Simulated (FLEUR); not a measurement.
GaS

```
Ga S
1.0
     3.58500    0.00000    0.00000
    -1.79250    3.10470    0.00000
     0.00000    0.00000   15.50000
Ga S
4 4
Cartesian
  1.7925 1.0349 12.8650
  0.0000 2.0698 5.1150
  1.7925 1.0349 10.3850
  0.0000 2.0698 2.6350
  1.7925 1.0349 6.2000
  0.0000 2.0698 13.9500
  1.7925 1.0349 1.5500
  0.0000 2.0698 9.3000
```

Space group P6₃/mmc.

Level of theory: Kohn-Sham DFT of a periodic cell, PBE, all-electron (FLEUR).

What will maps of the electron density show?

Answer. Ga–Ga (2.48 Å): ρ is about 0.44 e/Å³ halfway.

Metal or insulator at this level of theory?

Answer. It is gapped, with a Kohn–Sham gap of 1.6 eV at the computed k-points, an upper bound to the gap of this method.

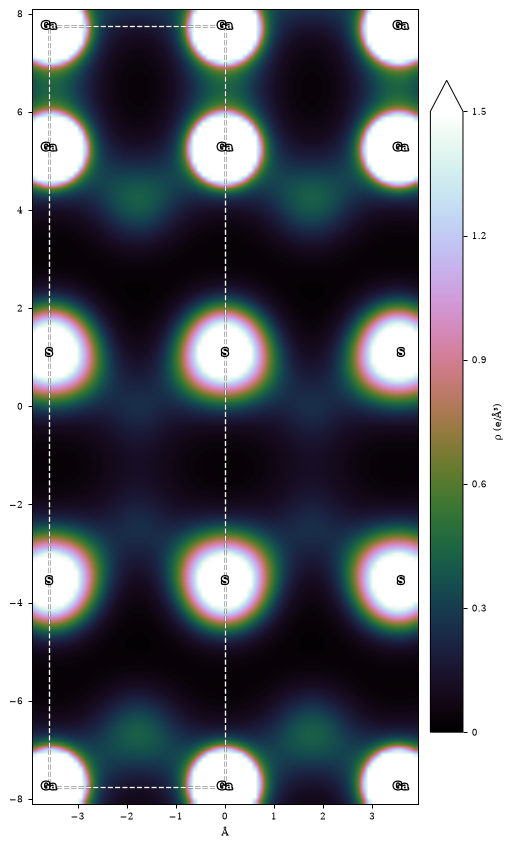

Computed electron density on the (100) plane of the conventional cell. 

Cost: the PBE single point behind this (8 atoms in its input) took 18 min of wall time on one thread of Arm Neoverse V2. Launch command: `inpgen -f crystal.txt -profile fastHighL; fleur_MPI`. The host was shared, so the time is rough.
